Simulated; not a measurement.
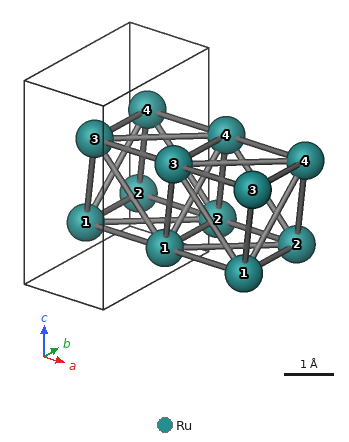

Figure 1. The structure as given in the input (ball-and-stick view of the cell of the calculation, repeated 3 × 1 × 1, seen slightly off an axis; atoms are numbered from 1 in the order of the input). Near neighbours in the crystal (not all of them lie inside the picture): Ru has 12 Ru at 2.65 to 2.71 Å.

## Single-point calculation, with input and output: Ru

The run: single-point calculation of Ru (P6₃/mmc, 4 atoms in the cell). Method and program: DFT, PBE, plane waves, PAW, Ueff = 20 eV on Ru d, no spin polarisation.

The structure derives from an entry of the Crystallography Open Database. Some settings of this run were made unusual or wrong on purpose. Figures and captions count atoms from 1; the log counts them from 0 in places.

**The input**
```yaml
crystal:
  lattice:
    - [2.70756445, 0.0, 0.0]
    - [-2.70756445, 4.68964403, 0.0]
    - [0.0, 0.0, 4.28749881]
  atoms:
    - { symbol: Ru, position: [0.3333, 0.33335, 0.25] }
    - { symbol: Ru, position: [0.3333, 0.83335, 0.25] }
    - { symbol: Ru, position: [0.6666, 0.16665, 0.75] }
    - { symbol: Ru, position: [0.6666, 0.66665, 0.75] }
  symmetry: { tolerance: 0.0003 }
kpoints:
  mp_grid: { grid: [8, 4, 4], shift: [0, 0, 0] }
magnetization:
  spin_polarized: false
scf:
  occupations: { method: fermi_dirac, width: 0.1233 }
  max_iter: 100
hamiltonian:
  pseudopotentials: { kind: paw }
  xc: pbe
  hubbard: { sites: [{ species: Ru, l: d, u_eff: 20.0 }] }
basis:
  ecutwfc: 420
output:
  forces: true
  stress: true
  eigenvalues: true
```

Command:
```bash
dft run input.yaml --threads 1 --pin off --max-ram 2560MiB --backend cpu --events-out ev --progress --plain --runs-dir out
```

**Output**
```
Ru: projections on atomic orbitals take those of the free atom [Ar 3d10] 4s2 4p6 4d7 5s1, of charge +0.00 (hamiltonian.pseudopotentials.projection_atoms); the dataset's partial waves leave at most 8.1e-6 of an orbital's norm unspanned inside its sphere
band count auto-derived: 40 (N_el = 64.0; filled up to band 32; 39 by the electrons, moments and atoms)
Engine: dft, x86_64-unknown-linux-gnu
Pseudopotentials: kind: paw
Pseudopotential: Ru, paw, valence charge 16, recommended cutoff 420 eV (normal), Ru.paw
Functional definition: PBE
  parameter kappa = 0.804
  parameter beta = 0.06672455060314922
  exchange = pbe_x(kappa = kappa, mu = beta*pi^2/3)
  correlation = pbe_c(beta = beta)
Crystal: 4 atoms, lattice volume = 54.441 Å³
Basis set: ecut = 420 eV, 1057 PW (Γ), exchange–correlation on 40×80×60 points (8 copies of the dense FFT grid, shifted against one another)
Bands: 40, of which v1, the nominal top of the filled ones, is band 32 counted from 1 (31 counted from 0)
Symmetry: 16 space group operations
Space group: P63/mmc (ITA 194), of the structure as read, at distance tolerance 1.1e-3 Å
k-points: 39 of 128
Non-local potential: Ru, projectors of the file, l = 0: 3, l = 1: 2, l = 2: 2, l = 3: 1
PAW form: soft (Blöchl's): semilocal exchange-correlation on the pseudo side does not see the compensation charge
PAW one-centre angular grid: Ru, 590 points (default); XC on 64 Gauss nodes
Initial density: superposition of atomic densities (chi_scale 0.1, normalization cell)
Initial wavefunctions: pseudopotential atomic-orbital guess
Functional: x = pbe(κ = 0.804, μ = 0.2195149727645171), c = pbe(β = 0.06672455060314922)
SCF iter   1: F=—  HF=-23436.769128 eV  |F-HF|=—  |Δ(HF+E_count)|=         —  Δρ=6.63e-2  dr2=2.27e0  ethr=3.10e-3  ⟨swp⟩=5.0  Hψ=5006  notcnv=0
preconditioner: auto → Kerker (q_TF=auto, 2.803 Å⁻¹)  [metal: Δε(μ)=0.148 eV  Ē_g=7.026 eV  σ=0.123 eV  W_gap=0.29  n_scr=20 (ndim 8)  ℏωp=28.5 eV  f_vac=0.000  D(μ)=2.65/eV (n_scr^D=22)]
SCF iter   2: F=—  HF=-23436.699960 eV  |F-HF|=—  |Δ(HF+E_count)|=   6.92e-2  Δρ=2.55e-2  dr2=3.10e-1  ethr=3.10e-3  ⟨swp⟩=2.8  Hψ=2875  notcnv=0
SCF iter   3: F=—  HF=-23437.079324 eV  |F-HF|=—  |Δ(HF+E_count)|=   3.79e-1  Δρ=1.30e-2  dr2=4.25e-2  ethr=4.84e-4  ⟨swp⟩=2.0  Hψ=2520  notcnv=0
SCF iter   4: F=—  HF=-23437.335208 eV  |F-HF|=—  |Δ(HF+E_count)|=   2.56e-1  Δρ=2.31e-2  dr2=1.21e-1  ethr=6.63e-5  ⟨swp⟩=2.5  Hψ=3061  notcnv=0  recentre
SCF iter   5: F=—  HF=-23437.051201 eV  |F-HF|=—  |Δ(HF+E_count)|=   2.84e-1  Δρ=8.04e-3  dr2=1.51e-2  ethr=6.63e-5  ⟨swp⟩=2.5  Hψ=3023  notcnv=0
SCF iter   6: F=—  HF=-23437.018742 eV  |F-HF|=—  |Δ(HF+E_count)|=   3.25e-2  Δρ=4.15e-3  dr2=2.83e-3  ethr=2.36e-5  ⟨swp⟩=2.1  Hψ=2974  notcnv=0
SCF iter   7: F=—  HF=-23437.011012 eV  |F-HF|=—  |Δ(HF+E_count)|=   7.73e-3  Δρ=3.19e-3  dr2=2.13e-3  ethr=4.43e-6  ⟨swp⟩=1.1  Hψ=1579  notcnv=0
SCF iter   8: F=—  HF=-23437.003378 eV  |F-HF|=—  |Δ(HF+E_count)|=   7.63e-3  Δρ=3.16e-4  dr2=4.24e-5  ethr=3.33e-6  ⟨swp⟩=2.1  Hψ=2600  notcnv=0
SCF iter   9: F=—  HF=-23437.003328 eV  |F-HF|=—  |Δ(HF+E_count)|=   5.04e-5  Δρ=1.90e-4  dr2=8.50e-6  ethr=6.63e-8  ⟨swp⟩=2.2  Hψ=2963  notcnv=0
SCF iter  10: F=—  HF=-23437.003312 eV  |F-HF|=—  |Δ(HF+E_count)|=   1.56e-5  Δρ=6.58e-5  dr2=9.47e-7  ethr=1.33e-8  ⟨swp⟩=2.8  Hψ=2952  notcnv=0
SCF iter  11: F=—  HF=-23437.003313 eV  |F-HF|=—  |Δ(HF+E_count)|=   8.93e-7  Δρ=7.36e-5  dr2=1.06e-6  ethr=1.48e-9  ⟨swp⟩=1.0  Hψ=1560  notcnv=0
SCF iter  12: F=-23437.003310 eV  HF=-23437.003310 eV  |F-HF|=3.79e-8  |Δ(HF+E_count)|=   3.43e-6  Δρ=9.69e-6  dr2=2.72e-8  ethr=1.56e-10  ⟨swp⟩=2.9  Hψ=5988  notcnv=0
SCF 1 converged in 12 iterations: F = -23437.003310 eV  dr2 = 2.72e-8
  greatest PAW one-centre occupation: 0.999 electrons in one spin orbital (limit 2), on the Ru atom at site 3 (counted from 0), in its partial waves of l = 0
Following the negative reading down, search 1: the free energy F (with its fill's electron-count term) along its direction. At the converged state itself: F - F(close) = +2.910e-11 eV
  point 1 (+, 4.0e-4 eV away): F - F(close) = -8.650e-4 eV
  point 2 (+, 1.6e-3 eV away): F - F(close) = -3.450e-3 eV
  point 3 (+, 6.4e-3 eV away): F - F(close) = -1.385e-2 eV
  point 4 (+, 2.6e-2 eV away): F - F(close) = -5.553e-2 eV
  point 5 (+, 1.0e-1 eV away): F - F(close) = -2.131e-1 eV
  point 6 (+, 4.1e-1 eV away): F - F(close) = -7.024e-1 eV
  point 7 (+, 1.6e0 eV away): F - F(close) = -2.043e0 eV
  point 8 (+, 6.6e0 eV away): F - F(close) = -5.277e0 eV
  point 9 (+, 2.6e1 eV away): F - F(close) = -1.503e1 eV
  point 10 (-, 1.6e0 eV away): F - F(close) = -3.858e0 eV
  point 11 (-, 6.6e0 eV away): F - F(close) = -1.650e1 eV
  point 12 (-, 2.6e1 eV away): F - F(close) = -2.711e1 eV
Initial density: handed on by an earlier stage of this run
Initial wavefunctions: those handed on with the density
iter 1 solved again at ethr=5.06e-4 eV; its pass at ethr=3.10e-3 eV (dr2=3.24e-1 eV) is discarded
SCF iter   1: F=—  HF=-23466.124816 eV  |F-HF|=—  |Δ(HF+E_count)|=         —  Δρ=3.69e-2  dr2=3.21e-1  ethr=5.06e-4  ⟨swp⟩=1.5  Hψ=6608  notcnv=0
preconditioner: auto → Kerker (q_TF=auto, 2.803 Å⁻¹)  [metal: Δε(μ)=0.035 eV  Ē_g=27.844 eV  σ=0.123 eV  W_gap=0.07  n_scr=20 (ndim 8)  ℏωp=37.7 eV  f_vac=0.000  D(μ)=1.95/eV (n_scr^D=10)]
SCF iter   2: F=—  HF=-23466.334099 eV  |F-HF|=—  |Δ(HF+E_count)|=   2.09e-1  Δρ=2.05e-2  dr2=7.88e-2  ethr=5.02e-4  ⟨swp⟩=2.8  Hψ=2734  notcnv=0
SCF iter   3: F=—  HF=-23466.664075 eV  |F-HF|=—  |Δ(HF+E_count)|=   3.30e-1  Δρ=1.10e-2  dr2=3.19e-2  ethr=1.23e-4  ⟨swp⟩=2.7  Hψ=3189  notcnv=0  defer=8
SCF iter   4: F=—  HF=-23466.745494 eV  |F-HF|=—  |Δ(HF+E_count)|=   8.14e-2  Δρ=3.02e-3  dr2=1.90e-3  ethr=4.98e-5  ⟨swp⟩=2.0  Hψ=2833  notcnv=0  defer=53
SCF iter   5: F=—  HF=-23466.749975 eV  |F-HF|=—  |Δ(HF+E_count)|=   4.48e-3  Δρ=1.03e-3  dr2=2.22e-4  ethr=2.97e-6  ⟨swp⟩=2.1  Hψ=2919  notcnv=0  defer=97
SCF iter   6: F=—  HF=-23466.750736 eV  |F-HF|=—  |Δ(HF+E_count)|=   7.61e-4  Δρ=2.90e-4  dr2=1.11e-5  ethr=3.48e-7  ⟨swp⟩=2.3  Hψ=2632  notcnv=0  defer=101
SCF iter   7: F=—  HF=-23466.750837 eV  |F-HF|=—  |Δ(HF+E_count)|=   1.00e-4  Δρ=6.78e-5  dr2=1.47e-6  ethr=1.74e-8  ⟨swp⟩=2.2  Hψ=2781  notcnv=0  defer=101
SCF iter   8: F=—  HF=-23466.750838 eV  |F-HF|=—  |Δ(HF+E_count)|=   8.62e-7  Δρ=2.24e-5  dr2=1.22e-7  ethr=2.30e-9  ⟨swp⟩=2.0  Hψ=2515  notcnv=0  defer=101
SCF iter   9: F=-23466.750838 eV  HF=-23466.750838 eV  |F-HF|=2.20e-9  |Δ(HF+E_count)|=   3.75e-7  Δρ=5.18e-6  dr2=1.24e-8  ethr=1.56e-10  ⟨swp⟩=8.9  Hψ=6642  notcnv=0
SCF 2 converged in 9 iterations: F = -23466.750838 eV  dr2 = 1.24e-8
  greatest PAW one-centre occupation: 1.003 electrons in one spin orbital (limit 2), on the Ru atom at site 3 (counted from 0), in its partial waves of l = 1
The result is that of the SCF that stage 1 started: 30 eV lower in free energy than the state whose close was followed first; 12 iterations were spent on what was left
SCF converged after 9 iterations
Free energy (F): -23466.750838 eV
Harris-Foulkes:  -23466.750838 eV  (|F-HF|=2.20e-9)
Internal energy: -23466.664394 eV  (E = F + TS)
E sigma→0 (E₀):  -23466.707616 eV
Entropy (-TS):   -0.086443 eV (-21.611 meV/atom)
Fermi energy:    18.558878 eV
--- Per-component energies (eV) ---
  E_band       = -330.096303
  E_kinetic    = 2143.842808
  E_local      = -5270.229866  (includes V_loc(G=0)·N_el)
  E_nonlocal   = 1438.505096
  E_hartree    = 1764.260805
  E_xc         = -767.941565
  E_vxc        = -963.824651  (∫ρ·V_xc dr)
  E_hubbard    = 13.907444  (on-site DFT+U / exact-exchange correction)
  E_vhub       = -280.420202  (the Hubbard potential's part of the band-sum identity)
  E_paw        = -13871.812792  (= ΣΔE_a)
  E_vpaw       = -926.493427  (= ΣTr[D̂ρ^β])
  E_aug_tail   = -0.000794  (compensation charges beyond the density's cutoff)
  E_ewald      = -8917.195530
  E_smearing   = -0.086443  (= −TS)
  E_closure    = 0.000000  (closes the sum)
  Σ components = -23466.750838   (vs F -23466.750838, Δ=0.00e0)
--- Forces (eV/Å), atoms counted from 1 ---
  atom   1  Ru    -0.00000000     0.46294108     0.00000000
  atom   2  Ru    -0.00000000     0.46294108     0.00000000
  atom   3  Ru     0.00000000    -0.46294108    -0.00000000
  atom   4  Ru     0.00000000    -0.46294108    -0.00000000
  max |Σ_I F_I| component: 1.39e-17 eV/Å
--- Stress (GPa, compression-positive) ---
       99.689782      -0.000000      -0.000000
       -0.000000      91.507105      -0.000000
        0.000000      -0.000000     116.546396
  P = ⅓ Tr σ = 102.5811 GPa (1025.811 kbar)
--- Band table (eV; the first three rows and the last of 39) ---
  k-point 0: bands = ["-46.8473", "-46.8009", "-46.7915", "-46.5759", "-18.1734", "-17.7621", "-17.3091", "-17.2957", "-17.0658", "-16.9907", "-16.8837", "-16.8722", "-16.5112", "-16.2621", "-15.5579", "-15.3598", "8.9113", "9.6226", "9.9895", "11.5279", "12.7922", "13.7574", "13.7811", "13.8948", "13.9779", "14.5602", "14.7081", "14.7249", "15.7859", "15.9598", "17.5211", "18.1851", "18.6656", "24.7631", "27.4627", "30.1803", "30.8856", "32.6078", "34.3700", "35.2995"]
  k-point 1: bands = ["-46.8277", "-46.7708", "-46.7573", "-46.6533", "-18.0008", "-17.6801", "-17.4170", "-17.2553", "-17.0941", "-17.0338", "-17.0315", "-16.8973", "-16.4063", "-16.1923", "-15.5295", "-15.3897", "9.3381", "9.6160", "10.0079", "11.6878", "11.9215", "12.3913", "13.4414", "13.8833", "14.3117", "14.4573", "14.7299", "15.6668", "16.4565", "17.5877", "18.1877", "18.2544", "18.5935", "22.4656", "26.3161", "29.3387", "31.4239", "33.0616", "34.7309", "34.9793"]
  k-point 2: bands = ["-46.7669", "-46.7669", "-46.7263", "-46.7263", "-17.5674", "-17.5674", "-17.5607", "-17.5607", "-17.1370", "-17.1370", "-16.9619", "-16.9619", "-16.2222", "-16.2222", "-15.4603", "-15.4603", "9.9793", "9.9793", "10.6737", "10.6737", "11.2101", "11.2101", "13.5926", "13.5926", "14.1813", "14.1813", "16.9917", "16.9917", "17.4751", "17.4751", "18.4225", "18.4225", "18.9544", "18.9544", "27.0558", "27.0558", "32.8760", "32.8760", "34.1563", "34.1563"]
  k-point 38: bands = ["-46.5326", "-46.5326", "-46.5326", "-46.5326", "-17.9432", "-17.9432", "-17.9432", "-17.9432", "-17.2389", "-17.2389", "-17.2389", "-17.2389", "-15.8767", "-15.8767", "-15.8767", "-15.8767", "12.3267", "12.3267", "12.3267", "12.3267", "13.0745", "13.0745", "13.0745", "13.0745", "15.3775", "15.3775", "15.3775", "15.3775", "15.9156", "15.9156", "15.9156", "15.9156", "27.1510", "27.1510", "27.1510", "27.1510", "31.7920", "31.7920", "31.7920", "31.7920"]
Occupation matrices written to [file]
```

**Outcome**

| quantity | value |
| --- | --- |
| outcome | converged |
| space group (tolerance 0.01 Å) | P6₃/mmc (194) |
| electrons treated | 64 |
| free energy | −23466.7508 eV |
| Fermi energy | 18.559 eV |
| pressure | 102.58 GPa |
| largest force (length of the vector) | 0.463 eV/Å |
| hardware | 1 thread of an x86-64 CPU, shared host |
| wall time | 33 s |
| peak memory | 0.45 GiB |

**Diagnosis**

This input holds a deliberate fault: an enormous or negative U (`hamiltonian.hubbard`). Such a U lies far outside the physical range. The run converged all the same; its numbers are those of the faulty input and shouldn't be used. The electronic state found may not be the lowest one. Warnings of the run: a screening estimate came out negative during mixing.
